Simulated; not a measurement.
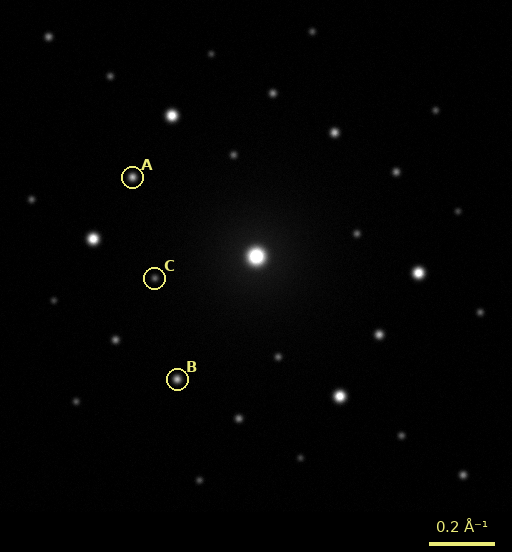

The pattern is a kinematic simulation for 80 kV electrons (no multiple scattering; isotropic B = 0.5 Å²). The zone axis points towards the electron source and the pattern is seen from the source side.

CoSi, space group P2_13 (No. 198), a = 4.438 Å. Structure: the input geometry of an electronic-structure calculation (not necessarily at equilibrium).

```cif
data_structure
_symmetry_space_group_name_H-M 'P2_13'
_symmetry_Int_Tables_number 198
_cell_length_a 4.4380
_cell_length_b 4.4380
_cell_length_c 4.4380
_cell_angle_alpha 90.000
_cell_angle_beta 90.000
_cell_angle_gamma 90.000
_cell_volume 87.41
loop_
_atom_site_label
_atom_site_type_symbol
_atom_site_symmetry_multiplicity
_atom_site_Wyckoff_symbol
_atom_site_fract_x
_atom_site_fract_y
_atom_site_fract_z
_atom_site_occupancy
Co1 Co 4 a 0.14000 0.14000 0.14000 1
Si1 Si 4 a 0.84300 0.84300 0.84300 1
```

Spot A is indexed -2 0 0 and spot B 0 -2 0.

Q: Index the other marked spot.

A: C = (1/2)A + (1/2)B = -1 -1 0 (d = 3.138 Å).

Q: Which zone axis is this?

A: The cross product of A and B is parallel to [001]; every spot obeys hu + kv + lw = 0.

The calculation behind this (8 atoms in its input) took 9.2 s (wall time) on 2 threads of Arm Neoverse V2, with a peak memory of 0.38 GiB. Launch command: `dft run input.yaml --threads 2 --pin off --max-ram 5120MiB --backend cpu --events-out ev --progress --plain --runs-dir out`. The host was shared, and the program was a development build.
